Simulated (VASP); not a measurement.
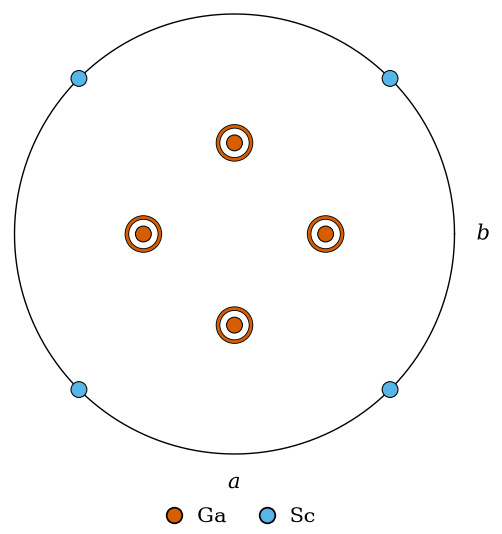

For ScGa₃, the end point of a relaxation with VASP Kohn-Sham DFT of a periodic cell, PBEsol with rVV10, VASP PAW PBE potentials, recommended in VASP: directions from one gallium atom at (1/2, 1/2, 0) to its bonded neighbours, in stereographic projection down c (filled: above the plane of the page or in it, open: below). Geometry calculated from the standardised cell; symmetry tolerance 0.002 Å.

Neighbours are counted up to 2.98 Å for Ga, 3.20 Å for Sc.

```
CELL_PARAMETERS angstrom
4.03720 0.00000 0.00000
0.00000 4.03720 0.00000
0.00000 0.00000 4.03720
ATOMIC_POSITIONS crystal
Ga 0.50000 0.50000 0.00000
Ga 0.50000 0.00000 0.50000
Ga 0.00000 0.50000 0.50000
Sc 0.00000 0.00000 0.00000
```

How many neighbours are there, and at what angles?

Answer. 12: 8 Ga at 2.85 Å, 4 Sc at 2.85 Å. Angles between bonds: 60° (24×), 90° (12×), 120° (24×), 180° (6×).

What is the site's symmetry in the crystal?

Answer. Point group 4/mmm (D4h), order 16: one fourfold axis, four twofold axes, five mirror planes, an inversion centre. In No. 221, Pm-3m this is Wyckoff position 3c.

Time and hardware: the VASP run behind this (4 atoms in its input) took 2.4 min on one MPI rank of AMD EPYC 9R45 (Zen 5). Launch command: `mpirun -np 1 vasp_std > vasp.out`. The host was shared, so the time is rough.
